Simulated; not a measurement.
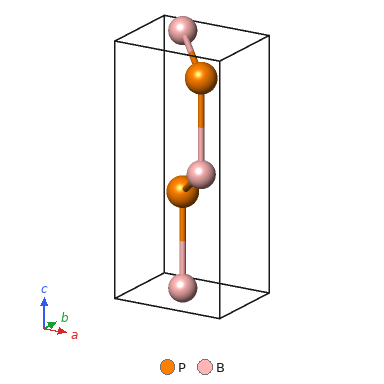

System: BP, space group P6_3mc (No. 186). The picture shows the cell.

Input of the run:
```
crystal:
  lattice:
    - [3.1883156361, 0.0, 0.0]
    - [-1.5941578181, 2.7611623362, 0.0]
    - [0.0, 0.0, 5.29007353]
  atoms:
    - { symbol: P, position: [0.3333333333, 0.6666666667, 0.37459266] }
    - { symbol: P, position: [0.6666666667, 0.3333333333, 0.87459266] }
    - { symbol: B, position: [0.3333333333, 0.6666666667, 0.00040734] }
    - { symbol: B, position: [0.6666666667, 0.3333333333, 0.50040734] }
hamiltonian:
  xc: pbe
  pseudopotentials: { kind: paw }
kpoints:
  mp_grid: { grid: [8, 8, 4] }
scf:
  occupations: { method: fixed }
phonons:
  method: dfpt
  dielectric: true
  rigid_motions: translations
```

Launched with:
```bash
dft run input.yaml --threads 2 --pin off --max-ram 5632MiB --backend cpu --events-out ev --progress --plain --runs-dir out
```

How it was computed, with an electronic-structure code: Born effective charges by linear response at the zone centre, in units of the proton charge, Cartesian axes of the given cell; plane-wave DFT, no spin polarisation. Level: PBE.

```tsv
setting	value
k mesh	8×8×4
occupations	fixed
potentials	built-in PAW
wave cutoff	420 eV
density cutoff	1680 eV
program settings	xc grid level 2, xc grid task dfpt_response
```

Describe the result: the mean Born effective charge of each atom. The cases: P 1; P 2; B 1; B 2.

All are equal in size, 0.55 e, and the charges add up to 0.00 e. The charges are isotropic.

```csv
atom,mean Born effective charge (e),Born charge zz (e)
P 1,0.55,0.548
P 2,0.55,0.548
B 1,-0.55,-0.548
B 2,-0.55,-0.548
```

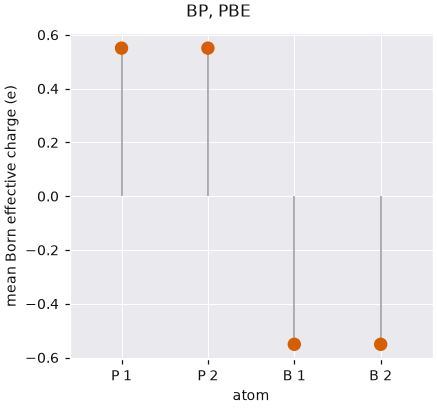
